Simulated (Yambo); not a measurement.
System: BaO₂, space group I4/mmm (No. 139), 3 atoms in the primitive cell; a = 3.802 Å, c = 6.779 Å (tetragonal axes). Starting point: PBEsol, PseudoDojo 0.4.1 SR PBEsol standard, no spin polarisation, no spin-orbit coupling, 4×4×4 k mesh, 1143 eV cutoff, fixed occupations (Yambo 5.3.0). Many-body step: HF with cutoff of exchange and Vxc 84 Ry.

In PBEsol the smallest gap over these k points is 2.04 eV, with direct gaps of 2.04 eV at Z, 3.36 eV at N and 4.43 eV at Γ.

Q: What does HF give?

A: Over the k points that were corrected, the smallest gap goes from 2.04 eV in PBEsol (direct at Z) to 12.38 eV in HF (direct at Z), a change of +10.34 eV (+506 %). Counted from the valence top, the lowest empty level moves by +10.34 eV at Z, +11.60 eV at N and +10.68 eV at Γ; over the 13 points that were corrected the shifts run from +10.34 to +12.35 eV: a spread of 2.01 eV on a mean of 11.40 eV, so one scissor shift doesn't describe this level. Only two empty levels a point were corrected, so a higher one could drop under them. At (0.00, 0.00, 0.25) two empty levels change order: the one that is lowest in PBEsol moves by +13.42 eV. At X two empty levels change order: the one that is lowest in PBEsol moves by +13.30 eV. At (0.00, 0.25, 0.00) two empty levels change order: the one that is lowest in PBEsol moves by +12.28 eV. The top filled level also moves against the valence top, by +0.14 eV at P.

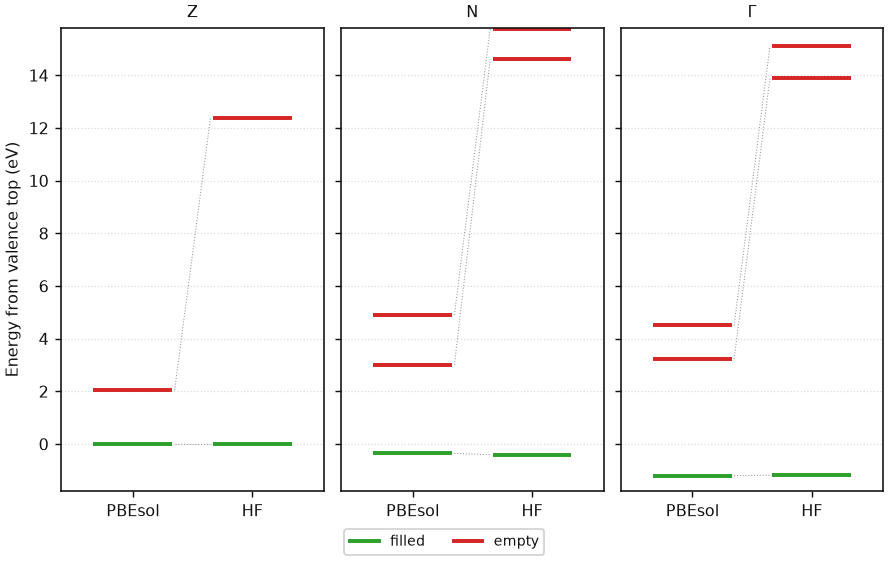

Levels at Z, N and Γ in PBEsol and in HF, each set counted from its own valence top. Only the states that were corrected are drawn, so degenerate partners can be missing. In reduced coordinates of the cell that was run, Z is (0.5, 0.5, −0.5) and N is (0, 0.5, 0).

| k point | PBEsol direct gap (eV) | HF direct gap (eV) |
| --- | --- | --- |
| Z | 2.04 | 12.38 |
| N | 3.36 | 15.01 |
| Γ | 4.43 | 15.09 |

Hartree-Fock has no screening and overstates gaps by far. The k mesh is coarse (spacing up to 0.58 Å⁻¹), so the values aren't converged. This release of the barium file is off. Spin-orbit coupling is left out, which matters for Ba.

Timing: the Yambo run behind this (3 atoms in its input) needed 29 s of wall time on one thread of Intel Xeon Platinum 8259CL (Skylake/Cascade Lake). The host was shared with other jobs. The ground-state run before it isn't counted.
